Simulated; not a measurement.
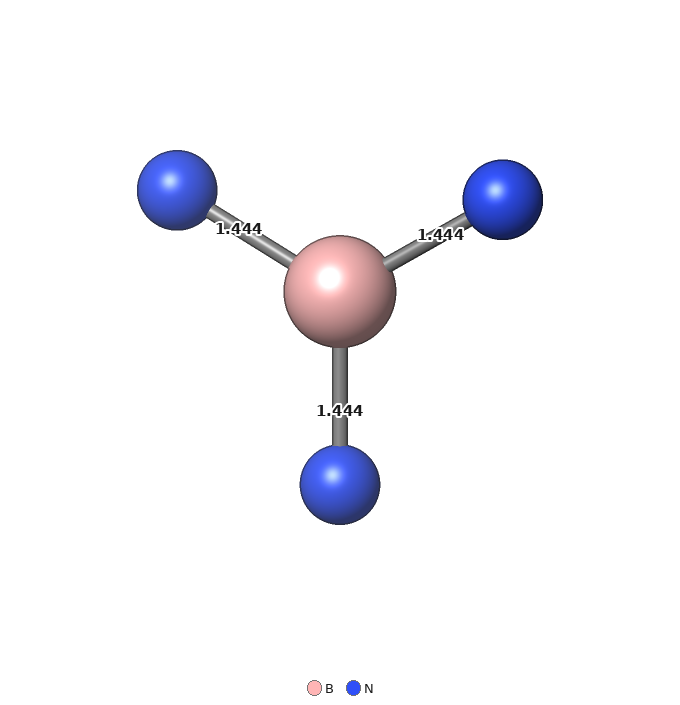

The surroundings of site B1 (at 0.000, 0.000, 0.000) in BN (R3m, No. 160), with bond lengths in Å.

Origin of the cell: the end point of a relaxation with DFT, r2SCAN+rVV10, plane waves, PAW.

```
B N
1.0
     2.50025    0.00000    0.00000
    -1.25012    2.16528    0.00000
     0.00000    0.00000    9.75999
B N
3 3
Direct
  0.00000 0.00000 0.00031
  0.66667 0.33333 0.33365
  0.33333 0.66667 0.66698
  0.66667 0.33333 0.00059
  0.33333 0.66667 0.33392
  0.00000 0.00000 0.66726
```

Bond valence s = exp((R0 − d)/b), R0 fitted to published crystal structures with b = 0.37 Å; R0 in Å: B3+–N 1.483.

Calculate the bond-valence sum of B1 from the bonds drawn.

Answer. 3 × 1.111 = 3.33 v.u., against a formal valence of 3: overbonded (bonds short for this ion) by 0.33.

And over the whole structure?

Answer.
| site | x, y, z | formal valence | bond-valence sum | difference |
| --- | --- | --- | --- | --- |
| B1 | 0.000, 0.000, 0.000 | +3 | 3.44 | 0.44 |
| N1 | 0.667, 0.333, 0.001 | −3 | 3.44 | 0.44 |

These sums include all anions within 5 Å. The global instability index (root mean square of the differences over all atoms) is 0.44 v.u.: above 0.2, which by the usual rule of thumb marks a strained structure, or a parameter that doesn't suit the bond.

Cost: the r2SCAN+rVV10 relaxation behind this (2 atoms in its input) took 15 s (wall time) on 2 threads of Arm Neoverse V2, with a peak memory of 0.38 GiB. The command was `dft run input.yaml --threads 2 --pin off --max-ram 2211MiB --backend cpu --events-out ev --progress --plain --runs-dir out`. The host was shared with other jobs. The program was a development build.
